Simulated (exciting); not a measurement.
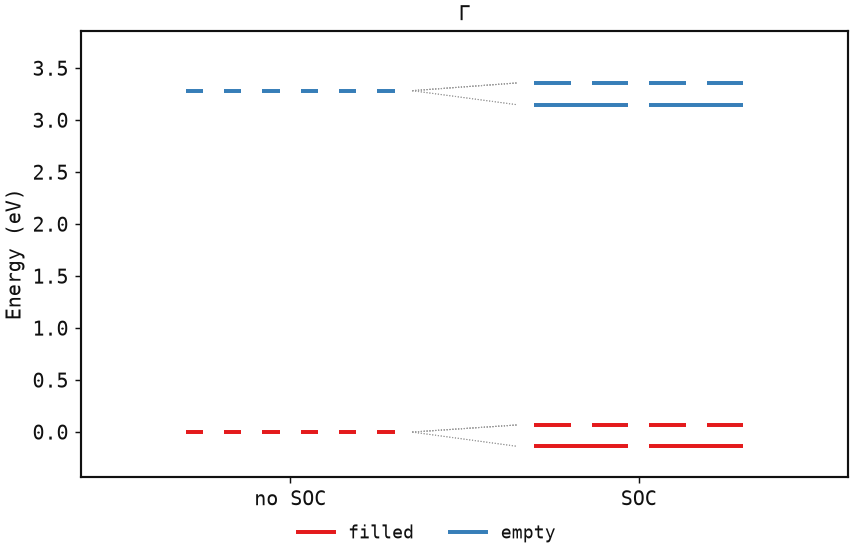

Levels at Γ, each bar one state with spin counted. Zero is the valence top without spin-orbit coupling, and the two sets are aligned on the mean of the six top valence states at Γ.

System: zincblende BAs, space group F-43m (No. 216), 2 atoms in the primitive cell; cubic a = 4.777 Å. Run without spin-orbit coupling: PBE, all-electron LAPW+lo, shipped species files, valence relativity iora*, 10×10×10 k mesh, Gaussian smearing of 0.011 eV (exciting sodium). Run with it: PBE, all-electron LAPW+lo, shipped species files, valence relativity iora*, 7×7×7 k mesh, Fermi-Dirac smearing of 0.05 eV (exciting sodium). Neither carries moments.

> How does spin-orbit coupling split the valence top at Γ?

The threefold valence top at Γ (six states with spin) splits into a fourfold level on top and a twofold one 0.20 eV below it, the split-off level.

> What happens to the direct gaps?

The vertical gap goes from 3.28 to 3.08 eV at Γ. The lowest empty level at Γ is threefold itself and splits by 0.21 eV.

LDA, GGA and most meta-GGA functionals understate gaps.

Wall times with 2 atoms in the input: PBE band structure with spin-orbit coupling, 4.3 min; PBE single point, 4.8 min. They ran on one thread of Arm Neoverse V1. Launch command: `OMP_NUM_THREADS=1 exciting_smp`. Each time covers all that its run computed. The hosts were shared, so the times are rough.
